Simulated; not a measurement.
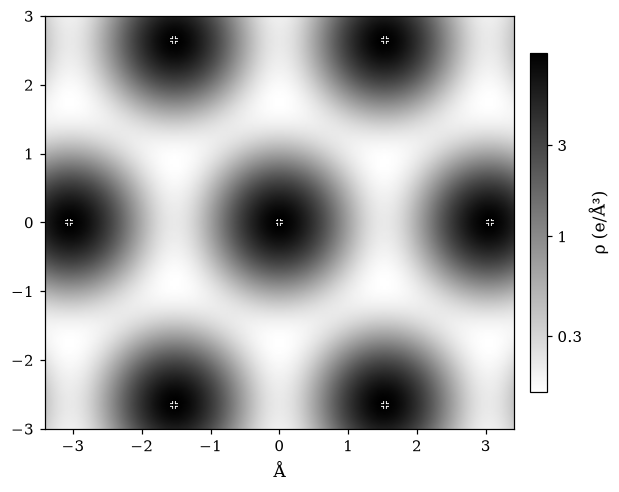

The valence electron density on a plane through atoms (crosses mark nuclei in the plane).

Method: DFT, PBE, PAW with the program's default frozen-core files, scalar-relativistic.

Candidates:
A. Au, a = 4.17 Å, b = 4.17 Å, c = 4.17 Å, α = 90.00°, β = 90.00°, γ = 90.00°. Space group Fm-3m; computed without spin polarisation.
B. Tl, a = 4.33 Å, b = 4.33 Å, c = 4.33 Å, α = 90.00°, β = 90.00°, γ = 90.00°. Space group Fm-3m; computed pressure about 37 GPa in this cell; computed without spin polarisation.
C. ScPt, a = 3.35 Å, b = 3.35 Å, c = 3.35 Å, α = 90.00°, β = 90.00°, γ = 90.00°. Space group Pm-3m; a cell that goes back to a database of computed crystals (as listed there, or changed since), not necessarily the ambient phase; computed pressure about −6 GPa in this cell; computed without spin polarisation.

Question: Which candidate gave the map?

Answer: Candidate B: Tl on the (111) plane of the conventional cell, which holds Tl. Tl–Tl (3.06 Å): the density is about 0.22 e/Å³ at the midpoint.

Cost: 3 timed runs behind this took 2.7 to 10 s of wall time each, on one thread of various Arm Neoverse and Intel Xeon processors. Launch command: `dft run input.yaml --threads 1 --pin off --max-ram 2048MiB --backend cpu --events-out ev --progress --plain --runs-dir out`. The hosts were shared, and the program was a development build.
